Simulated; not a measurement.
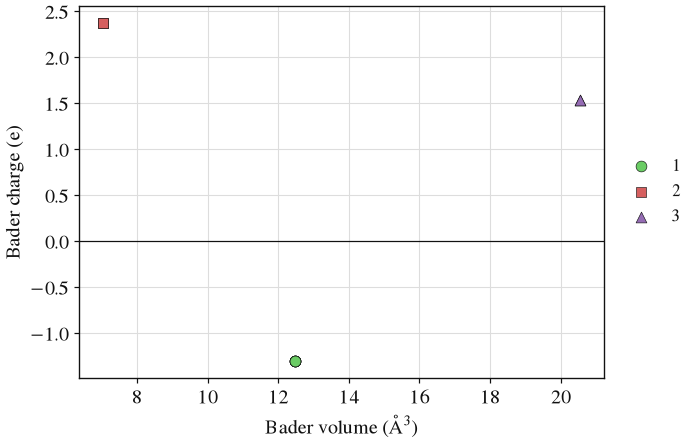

Bader charges of the atoms (positive: electrons lost), against the volumes of their basins.

System: BaTiO3, space group R3m (No. 160), 10 atoms in the cell, a database entry, rescaled.

DFT with PBE, PAW plane waves, U = 6.05 eV, J = 0.61 eV on Ti d, spin-polarised, 4×4×4 k mesh, 420 eV cutoff, Gaussian smearing of 0.046 eV.

**Which number is which element?**

1 is O; 2 is Ti; 3 is Ba. The Bader charges are Ti +2.37 e, Ba +1.53 e and O −1.30 e.

The atoms aren't at rest in this cell (largest force 0.5 eV/Å), so the relaxed material can differ. The run started without moments.

The run behind this (10 atoms in its input) needed 44 s of wall time on 2 threads (processor not recorded). The program was a development build.
